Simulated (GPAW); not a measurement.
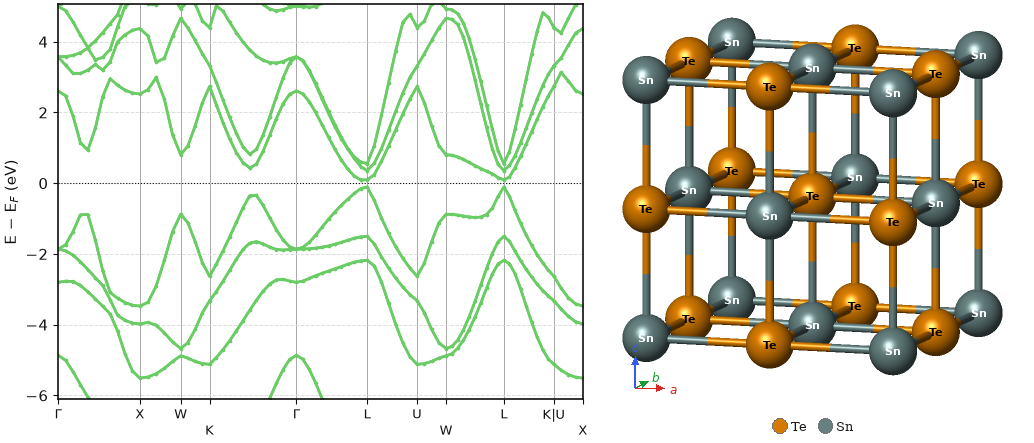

Band structure, beside the structure. Energies are counted from the Fermi level.

Calculation on rocksalt SnTe, space group Fm-3m, 2 atoms in the primitive cell; cubic a = 6.302 Å.

GPAW 26.7.0; BLYP, PAW data sets generated in the run's folder for this functional, spin-orbit coupling, no magnetisation, 6×6×6 k mesh, 600 eV cutoff, Fermi-Dirac smearing of 0.05 eV.

Question: Metal, semiconductor or insulator, and what is the gap?

Answer: The material is gapped. The gap along this path is 0.20 eV and direct: both edges lie at L.

Question: How much do the top valence band and the lowest conduction band disperse along the path?

Answer: The top valence band spans 3.4 eV and the lowest conduction band 3.0 eV.

Spin-orbit coupling was added after a scalar SCF, so levels and gaps hold it while energy, forces, pressure and moments don't. This program's spin-orbit splittings come out too wide for heavy elements. With spin-orbit coupling, semilocal functionals often invert the band edges at L; the gap is given by its size, and a larger one can be an inverted one. The cell is at 6 GPa in this functional.

Timing: the BLYP band structure behind this (2 atoms in its input) took 29 s on one thread of AMD EPYC 9R45 (Zen 5). The host was shared with other jobs, which can slow a run.
